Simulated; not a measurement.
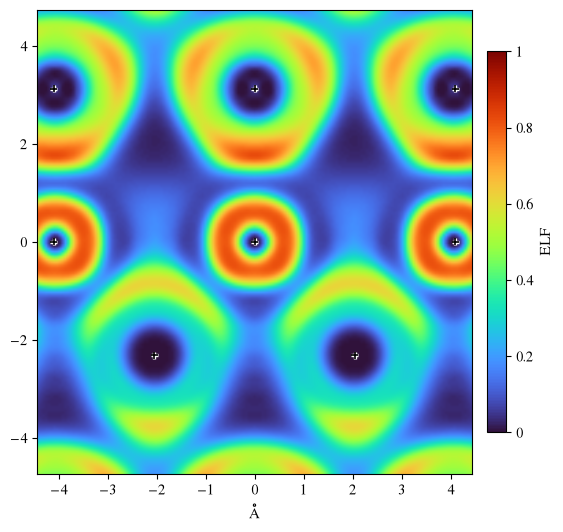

The ELF on a plane through atoms (crosses mark nuclei in the plane).

The calculation used DFT r2SCAN, scalar-relativistic, plane waves, PAW.

Candidates:
A. Mo2N, a = 2.88 Å, b = 2.88 Å, c = 14.97 Å, α = 90.00°, β = 90.00°, γ = 120.00°. Space group R-3m; a cell that goes back to a database of computed crystals (as listed there, or changed since), not necessarily the ambient phase; computed without spin polarisation.
B. ZrSnTe, a = 4.10 Å, b = 4.10 Å, c = 8.79 Å, α = 90.00°, β = 90.00°, γ = 90.00°. Space group P4/nmm; a cell that goes back to a database of computed crystals (as listed there, or changed since), not necessarily the ambient phase.
C. Sb2Ru, a = 5.98 Å, b = 6.71 Å, c = 3.21 Å, α = 90.00°, β = 90.00°, γ = 90.00°. Space group Pnnm; computed without spin polarisation.

Which system is this?

Answer. Candidate B: ZrSnTe on the (010) plane of the conventional cell, which holds Zr, Sn and Te. Zr–Te (3.13 Å): the ELF peaks at about 0.80 in the valence shell of Te, 1.3 Å from its nucleus, and is about 0.60 at the midpoint.

Timing: 3 timed runs behind this (inputs of 3 to 6 atoms) needed 2.2 to 4.1 min of wall time each, on 1 to 2 threads of various AMD EPYC, Arm Neoverse and Intel Xeon processors. The hosts were shared, so the times are rough. The program was a development build.
